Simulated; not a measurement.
## Single-point calculation, with input and output: WO₃ (part 2 of 2)

Continued. System: WO₃ (slab, 24 atoms in the cell). Method: DFT PBE, scalar-relativistic, plane waves, PAW, no spin polarisation; cutoff 420 eV, 5×5×1 k-mesh, Gaussian smearing of 0.05 eV. The structure derives from an entry of the Crystallography Open Database. It belongs to a series of runs on one base structure; here: (0 0 1) slab cut from the bulk.

Geometry of the input (Å; fractional positions):
```
5.3430  0.0000  0.0000
0.0000  5.3430  0.0000
0.0000  0.0000  25.3320
O  0.5000  0.0000  0.2961
O  0.0000  0.5000  0.2976
W  0.5000  0.0000  0.3652
O  0.7500  0.2500  0.3761
O  0.2500  0.2500  0.3761
O  0.2500  0.7500  0.3761
O  0.7500  0.7500  0.3761
W  0.0000  0.5000  0.3870
O  0.5000  0.0000  0.4545
O  0.0000  0.5000  0.4561
W  0.5000  0.0000  0.5237
O  0.7500  0.2500  0.5346
O  0.2500  0.2500  0.5346
O  0.2500  0.7500  0.5346
O  0.7500  0.7500  0.5346
W  0.0000  0.5000  0.5455
O  0.5000  0.0000  0.6130
O  0.0000  0.5000  0.6146
W  0.5000  0.0000  0.6822
O  0.7500  0.2500  0.6931
O  0.2500  0.2500  0.6931
O  0.2500  0.7500  0.6931
O  0.7500  0.7500  0.6931
W  0.0000  0.5000  0.7039
```

```
WARN: The output density's exchange-correlation potential varies sharply where the density is thin. Do not read a vacuum level from v_tot or v_xc, or from such a field of the output density. On a cell that repeats whose density bears no net charge and no dipole along the vacuum's axis use v_es (v_loc + v_h of the components); under efield.dipole_correction with no amplitude use v_es + v_field, which holds any external_charges[].barrier, or the levels of the report's work_function block, which leave it out; under a non-zero efield.amplitude the vacuum is tilted and has no level; on a cell that repeats and bears such a dipole with no correction it is tilted too, and efield.dipole_correction with no amplitude gives each side of its ramp a level where efield: is served; in a cell that repeats whose density bears a net charge (total_charge, or a fill off its count) it is curved and has none; of a slab under crystal.periodic whose density bears no net charge use v_es, which has a level on each side, short of where the two are joined; of another it falls or rises all the way out and has none; of a slab beside external_charges read slab_vacuum_level instead, which it has where they leave it neutral. The grid or the basis barely resolves most such structure, and the values can differ between equally converged runs; as a rule a tighter scf.convergence.dr2_threshold does not remove it. Where the density itself ripples (under the LDA too) a higher basis.ecutwfc lessens it. The files hold the spikes' plane waves up to the density's cutoff. Files: v_tot_of_output_density and the like, and their columns of v_z.tsv (output.write_potential); v_xc_of_output_density and the like, and their columns of v_comp_z.tsv (output.write_potential_components). Measured: with its Gaussian average of σ = 0.25 Å subtracted twice, the exchange-correlation potential is over 0.1 eV at 332 of the grid points where the equally averaged density (valence and model cores) is under 1e-3 e/Å³, and 1.20 eV at the most among them, at an averaged density of 8.8e-4 e/Å³. The input density's (outcome.potential() and, of a run that writes arrays, v_tot and v_xc) is over 0.1 eV, so measured, at 1062 points of its own thin density, 1.20 eV at the most. See output.write_potential in the manual, Limitations
SCF converged after 38 iterations
Free energy (F): -72520.335020 eV
Harris-Foulkes:  -72520.335019 eV  (|F-HF|=2.44e-7)
Internal energy: -72520.266099 eV  (E = F + TS)
E sigma→0 (E₀):  -72520.300559 eV
Entropy (-TS):   -0.068921 eV (-2.872 meV/atom)
Fermi energy:    -0.437609 eV
Dipole field:    D = 0.214906 V/Å  (p = 0.858862 e·Å, saw-weighted, corrected)
Work function:   Φ+ = 3.7934 eV   Φ− = 9.2374 eV
Levels:          The Fermi level and band energies are counted from a zero that moves with the ramp; work functions are not
--- Per-component energies (eV) ---
  E_band       = -3466.736508
  E_kinetic    = 5798.510290
  E_local      = -157902.044780  (includes V_loc(G=0)·N_el)
  E_nonlocal   = 855.118932
  E_hartree    = 76135.432276
  E_xc         = -2901.749255
  E_vxc        = -3088.335441  (∫ρ·V_xc dr)
  E_paw        = -54211.299928  (= ΣΔE_a)
  E_vpaw       = -1380.476247  (= ΣTr[D̂ρ^β])
  E_aug_tail   = 0.043451  (compensation charges beyond the density's cutoff)
  E_efield     = 0.092287  (sawtooth field / dipole correction)
  E_vefield    = -20.425328  (∫n·V_field dr)
  E_ewald      = 59705.630627
  E_smearing   = -0.068921  (= −TS)
  E_closure    = -0.000000  (closes the sum)
  Σ components = -72520.335020   (vs F -72520.335020, Δ=0.00e0)
--- Forces (eV/Å), atoms counted from 1 ---
  atom   1  O      0.00000000     0.00000000     2.18333181
  atom   2  O      0.00000000    -0.00000000     1.89124945
  atom   3  W     -0.00000000    -0.00000000    -3.76802898
  atom   4  O      0.35401471     0.35401471     0.25244100
  atom   5  O     -0.35401471     0.35401471     0.25244100
  atom   6  O     -0.35401471    -0.35401471     0.25244100
  atom   7  O      0.35401471    -0.35401471     0.25244100
  atom   8  W     -0.00000000     0.00000000    -3.34328512
  atom   9  O      0.00000000    -0.00000000     1.22712098
  atom  10  O      0.00000000    -0.00000000     1.95656153
  atom  11  W     -0.00000000    -0.00000000    -1.58617478
  atom  12  O      0.10279050     0.10279050     0.26395627
  atom  13  O     -0.10279050     0.10279050     0.26395627
  atom  14  O     -0.10279050    -0.10279050     0.26395627
  atom  15  O      0.10279050    -0.10279050     0.26395627
  atom  16  W     -0.00000000    -0.00000000    -2.31161442
  atom  17  O      0.00000000     0.00000000     1.28728826
  atom  18  O      0.00000000     0.00000000     1.92943107
  atom  19  W     -0.00000000    -0.00000000    -3.17296184
  atom  20  O      0.40166394     0.40166394     1.41569994
  atom  21  O     -0.40166394     0.40166394     1.41569994
  atom  22  O     -0.40166394    -0.40166394     1.41569994
  atom  23  O      0.40166394    -0.40166394     1.41569994
  atom  24  W     -0.00000000    -0.00000000    -4.02122962
  max |Σ_I F_I| component: 7.72e-5 eV/Å
--- Band table (eV; the first three rows and the last of 6) ---
  k-point 0: bands = ["-76.5897", "-76.5625", "-75.9574", "-75.7563", "-75.0342", "-74.5541", "-41.0913", "-40.8900", "-40.8900", "-40.8059", "-40.8059", "-40.7140", "-40.3566", "-40.1811", "-40.1811", "-40.1422", "-39.9997", "-39.9997", "-39.3441", "-39.2971", "-39.2971", "-38.8876", "-38.8876", "-38.8283", "-20.6249", "-20.0182", "-19.5354", "-19.1851", "-18.9189", "-18.9189", "-18.7738", "-18.7368", "-18.6148", "-18.0340", "-17.9554", "-17.6623", "-17.6271", "-17.6271", "-16.8480", "-16.8480", "-16.1859", "-15.6701", "-9.2640", "-9.0218", "-8.1531", "-7.8971", "-7.7409", "-7.3091", "-7.2857", "-7.0834", "-6.9173", "-6.9173", "-6.8986", "-6.5742", "-5.9296", "-5.9296", "-5.7426", "-5.4523", "-5.2276", "-5.1578", "-5.1578", "-4.9212", "-4.9212", "-4.6895", "-4.6103", "-4.6103", "-3.9629", "-3.9629", "-3.8509", "-3.8114", "-3.8114", "-3.5312", "-3.5312", "-3.3109", "-3.3109", "-3.2725", "-2.8632", "-2.8632", "-2.7560", "-2.4470", "-2.4226", "-2.2759", "-2.2759", "-2.1736", "-2.0482", "-2.0482", "-1.6427", "-1.5105", "-1.5105", "-1.3762", "-1.1364", "-1.1364", "-1.1364", "-0.9217", "-0.4999", "-0.4999", "-0.4909", "-0.4703", "-0.4492", "-0.4492", "-0.3867", "0.4745", "1.4510", "1.4510", "2.1778", "2.5850", "2.5850", "2.7705", "2.9683", "2.9683", "3.1995", "3.3191", "3.9964", "3.9964", "4.0804", "4.1650", "4.2205", "5.0711", "5.1051", "5.1102"]
  k-point 1: bands = ["-76.5897", "-76.5625", "-75.9574", "-75.7563", "-75.0342", "-74.5541", "-41.0914", "-40.8845", "-40.8845", "-40.8118", "-40.8115", "-40.7138", "-40.3567", "-40.1797", "-40.1791", "-40.1417", "-40.0019", "-40.0018", "-39.3441", "-39.2963", "-39.2961", "-38.8888", "-38.8887", "-38.8283", "-20.4907", "-19.9290", "-19.4724", "-19.1653", "-19.0819", "-19.0441", "-18.7588", "-18.6471", "-18.4935", "-18.0331", "-17.8658", "-17.8246", "-17.7543", "-17.6513", "-17.0398", "-16.9746", "-16.1842", "-15.6680", "-8.9268", "-8.6653", "-7.8124", "-7.5563", "-7.5143", "-7.2859", "-7.0548", "-6.9698", "-6.8379", "-6.8037", "-6.6386", "-6.3463", "-5.9352", "-5.8990", "-5.5802", "-5.5153", "-5.4615", "-5.4134", "-5.1987", "-5.0689", "-4.9992", "-4.8827", "-4.8413", "-4.4625", "-4.3237", "-4.2801", "-4.2789", "-4.1653", "-3.8763", "-3.6893", "-3.6021", "-3.5820", "-3.5378", "-3.3528", "-3.1158", "-3.1139", "-3.0258", "-2.6024", "-2.4690", "-2.4164", "-2.3707", "-2.3487", "-2.1219", "-2.0869", "-2.0672", "-1.7156", "-1.5637", "-1.3125", "-1.2908", "-0.9987", "-0.8114", "-0.6322", "-0.5747", "-0.4883", "-0.4630", "-0.4208", "-0.3061", "-0.1826", "0.3462", "1.2550", "1.6029", "1.6884", "2.0650", "2.3637", "2.4055", "2.8256", "3.0501", "3.0757", "3.1355", "3.7094", "3.7123", "3.7975", "4.0988", "4.3589", "4.7041", "4.8286", "4.8339", "5.0622"]
  k-point 2: bands = ["-76.5897", "-76.5625", "-75.9574", "-75.7563", "-75.0342", "-74.5541", "-41.0916", "-40.8730", "-40.8729", "-40.8240", "-40.8232", "-40.7135", "-40.3568", "-40.1774", "-40.1755", "-40.1407", "-40.0056", "-40.0055", "-39.3442", "-39.2950", "-39.2946", "-38.8906", "-38.8904", "-38.8282", "-20.1198", "-19.6825", "-19.6179", "-19.3738", "-19.3472", "-18.9254", "-18.6787", "-18.3993", "-18.2978", "-18.2089", "-18.0611", "-17.9554", "-17.6624", "-17.6182", "-17.4606", "-17.2805", "-16.1821", "-15.6655", "-8.0315", "-7.8053", "-7.3132", "-7.1454", "-6.9918", "-6.9132", "-6.8752", "-6.8151", "-6.6392", "-6.2089", "-6.1917", "-6.0723", "-5.8932", "-5.7859", "-5.7714", "-5.7440", "-5.6746", "-5.6430", "-5.5332", "-5.3597", "-5.2541", "-5.1568", "-5.0255", "-4.9344", "-4.8286", "-4.8204", "-4.6604", "-4.4713", "-4.4628", "-4.1416", "-4.1352", "-3.9640", "-3.7253", "-3.6688", "-3.5888", "-3.4554", "-3.3187", "-2.9972", "-2.8266", "-2.5862", "-2.2968", "-2.2430", "-2.1261", "-2.0077", "-1.9256", "-1.7433", "-1.6958", "-1.4891", "-1.3762", "-0.9774", "-0.8574", "-0.7036", "-0.4799", "-0.4119", "-0.4019", "-0.0047", "0.4132", "0.6217", "1.5596", "1.6391", "1.7961", "1.8687", "2.0265", "2.4050", "2.4299", "2.5215", "2.8768", "3.0337", "3.1413", "3.3939", "3.5837", "3.6131", "3.8012", "4.2516", "4.3580", "4.5375", "5.0902", "5.7830"]
  k-point 5: bands = ["-76.5897", "-76.5625", "-75.9574", "-75.7563", "-75.0342", "-74.5541", "-41.0913", "-40.8933", "-40.8875", "-40.8089", "-40.8030", "-40.7139", "-40.3566", "-40.1826", "-40.1806", "-40.1419", "-40.0009", "-39.9986", "-39.3441", "-39.2979", "-39.2968", "-38.8884", "-38.8872", "-38.8283", "-20.3130", "-20.1914", "-19.4161", "-19.1067", "-19.0641", "-18.9534", "-18.8805", "-18.7162", "-18.3294", "-18.1935", "-17.9507", "-17.8140", "-17.6624", "-17.6422", "-17.0325", "-16.8826", "-16.1834", "-15.6678", "-9.1672", "-8.8272", "-8.0475", "-7.7092", "-7.2743", "-7.1999", "-7.0151", "-6.9381", "-6.8585", "-6.7690", "-6.1711", "-5.9339", "-5.8732", "-5.6740", "-5.4111", "-5.3081", "-5.0971", "-5.0277", "-5.0048", "-4.9276", "-4.8505", "-4.8423", "-4.5640", "-4.4740", "-4.4521", "-4.3717", "-4.1842", "-4.1631", "-4.0600", "-4.0177", "-3.8179", "-3.7868", "-3.7103", "-3.5841", "-3.4640", "-3.1608", "-3.1467", "-3.0986", "-2.8548", "-2.7233", "-2.7096", "-2.6337", "-2.3770", "-2.3056", "-2.1866", "-2.1445", "-2.1344", "-1.9423", "-1.8763", "-1.1506", "-1.1261", "-0.7620", "-0.4697", "-0.4607", "-0.4263", "-0.3692", "-0.2141", "1.5185", "1.5822", "1.7032", "1.9275", "2.1905", "2.3727", "2.5539", "2.5881", "2.9430", "3.0154", "3.1509", "3.4428", "3.6874", "3.7677", "3.8554", "3.9670", "4.5969", "4.8273", "4.8948", "4.9717", "5.0007"]
```

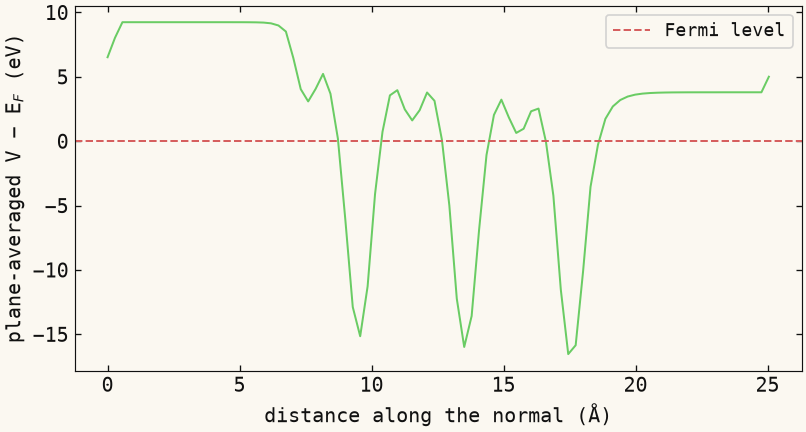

**Figure 1.** Plane average of the electrostatic potential energy of an electron across the cell, from the Fermi level. The vacuum level lies 3.79 eV above the Fermi level on the upper side and 9.24 eV on the lower.

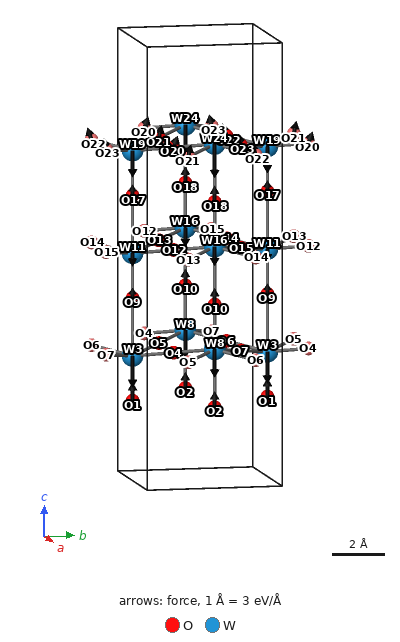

**Figure 2.** Forces on the atoms as black arrows (ball-and-stick view of the cell of the calculation, with the vacuum cut short, seen slightly off an axis; neighbours outside the cell are drawn fainter; atoms are numbered from 1 in the order of the input). The largest act on W24 (4.02 eV/Å); W3 (3.77 eV/Å); W8 (3.34 eV/Å); W19 (3.17 eV/Å), among others. The geometry is not a stationary point of this energy.

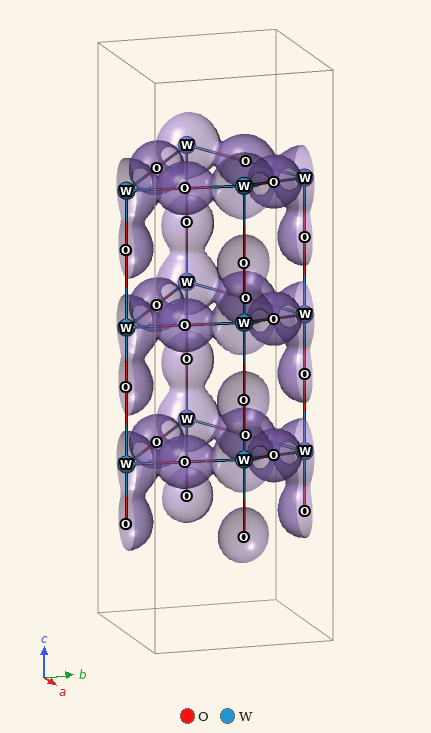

**Figure 3.** Isosurface of the valence pseudo-density at 0.8 e/Å³ (purple), seen slightly off an axis. Sticks mark near contacts. At this value the density is joined into sheets; it holds about 75 % of the electrons treated as valence (semicore included). On the grid the lowest density along these lines, outside the cores, is 1.7 e/Å³ (W–O, 1.75 Å) and 1.1 e/Å³ (W–O, 1.91 Å). The plotted fields are those of the smooth pseudo-waves, so they aren't physical inside the PAW spheres.

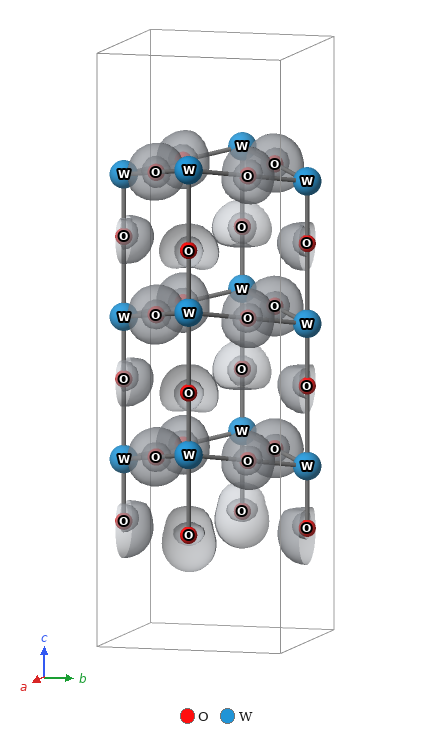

**Figure 4.** Isosurface of the electron localisation function at 0.75 (grey), seen slightly off an axis. Core shells and regions of very low density are left out. Sticks mark near contacts. Along the contacts the grid gives the following. W–O (1.75 Å): the ELF is about 0.35 at the midpoint. W–O (1.91 Å): the ELF peaks at about 0.80 in the valence shell of O, 0.6 Å from its nucleus, and drops to about 0.25 between the two atoms (no shared pair; the contact is polar).

## Key numbers

```csv
quantity,value
outcome,converged
electrons treated,192
free energy,−72520.3350 eV
"work function, top face",3.79 eV
"work function, bottom face",9.24 eV
Fermi energy,−0.438 eV
gap on the k-point mesh,none (metallic)
work function (upper face),3.79 eV
largest force (length of the vector),4.021 eV/Å
wall time,1.7 min (CPU time 6.4 min)
peak memory,1.9 GiB
```

Notes on the run: the exchange-correlation potential is rough where the density is thin. Spin–orbit coupling is left out, which matters for W.

Hardware used: 4 threads of Arm Neoverse V1. The host was shared with other jobs. The program was a development build.
